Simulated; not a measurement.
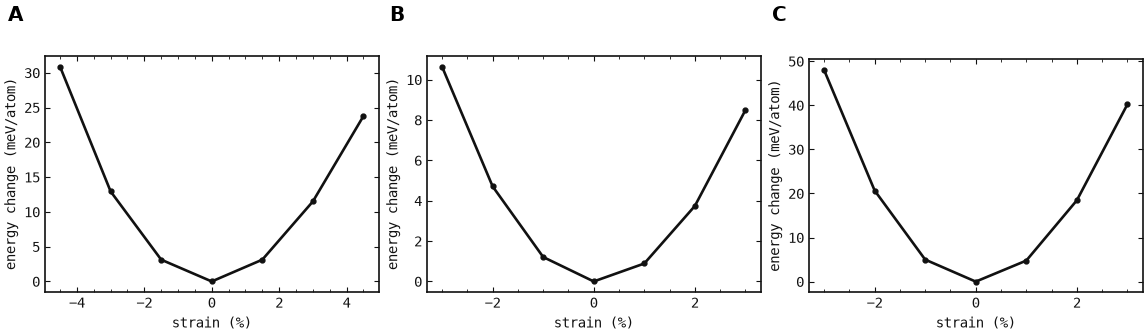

Each panel shows the energy change against strain for one of these solids: BiTe, Fm-3m (No. 225), 32.7 Å³/atom, strain kind clamped c; TiAl₃, I4/mmm (No. 139), 15.6 Å³/atom, strain kind isotropic; Zr₂Rh, I4/mcm (No. 140), 19.2 Å³/atom, strain kind clamped c.

How it was computed, with an electronic-structure code: energy, stress and cell of a relaxed crystal along a series of strains, atoms and what the cell freedom names relaxed within the symmetry; stress is positive in compression; plane waves with PAW datasets, Γ-centred k mesh; energies extrapolated to zero smearing. Level: PBEsol, no spin polarisation.

**Match the panels to the solids.**

A is BiTe (energy change from 0.00 meV/atom to 30.87 meV/atom); B is Zr₂Rh (energy change from 0.00 meV/atom to 10.64 meV/atom); C is TiAl₃ (energy change from 0.00 meV/atom to 48.03 meV/atom).

For Zr₂Rh, limits of the calculation: given cell holds a small stress on this mesh.

Wall times: PBEsol single point (15 runs, 4 to 12 atoms), 10 to 76 s each; PBEsol relaxation (6 runs, 12 atoms), 2.6 to 3.6 min each. They ran on one thread of various Arm Neoverse and Intel Xeon processors. This isn't a like-for-like benchmark. The hosts were shared, and the program was a development build.
